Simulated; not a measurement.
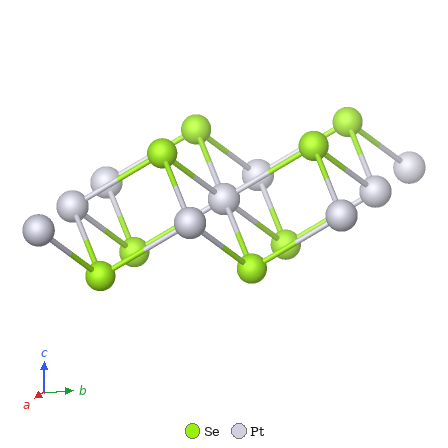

System: PtSe₂ (a slab or sheet, periodic in two directions). The picture shows the slab (repeated in the plane, vacuum cut away).

Starting cell:
```
CELL_PARAMETERS angstrom
3.70687 0.00000 0.00000
-1.85343 3.21024 0.00000
0.00000 0.00000 31.12162
ATOMIC_POSITIONS crystal
Se 0.66667 0.33333 0.45743
Pt 0.00000 0.00000 0.50000
Se 0.33333 0.66667 0.54257
```

Calculation: a free-standing sheet in an external electric field along +c, atoms held, the sheet is isolated along c, plane waves with PAW datasets, Γ-centred k mesh. Level: PBE with D3(BJ), no spin polarisation.

wave cutoff 420 eV; k mesh 12×12×1; occupations Gaussian; smearing width 0.02 eV; cell kind slab; boundary isolated.

What does the calculation give for the energy change against field along the normal? The field along the normal takes the values −0.20, 0.00, 0.10, 0.20, 0.35 V/Å.

A parabola through the points at small field, E = −pF − αF²/2, gives a polarisability α of 0.33 e·Å²/V per cell and a dipole p of 0.000 e·Å, zero within the fit. Among the computed points the energy change is highest at 0.00 V/Å and falls on both sides, to −6.50 meV/cell at −0.20 V/Å and −19.90 meV/cell at 0.35 V/Å, as the field polarises the system.

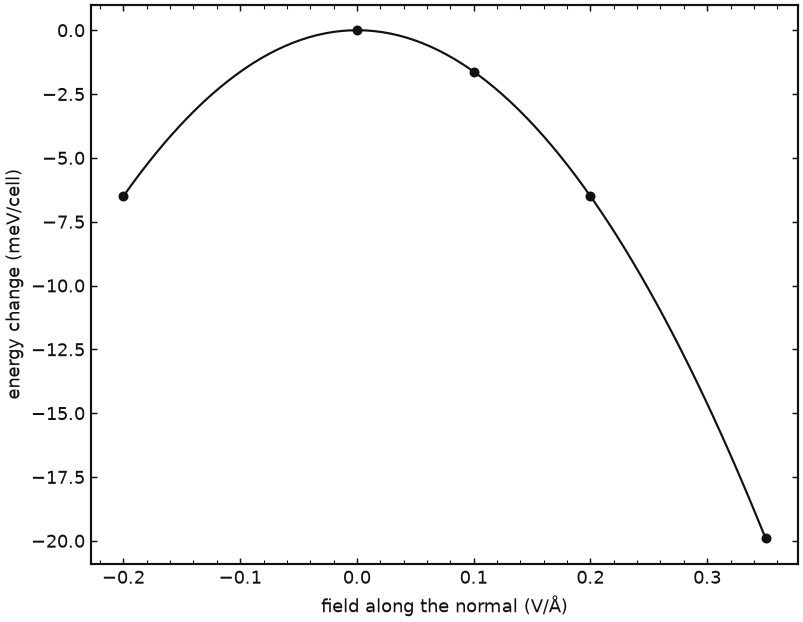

Limits of the calculation: xc potential rough in thin density.

Timing: 4 timed runs behind this (PBE+D3(BJ) single point; inputs of 3 atoms) needed 16 to 17 s of wall time each, on 2 threads of Arm Neoverse V2. Launch command: `dft run input.yaml --threads 2 --pin off --max-ram 5120MiB --backend cpu --events-out ev --progress --plain --runs-dir out`. The hosts were shared with other jobs. The program was a development build.
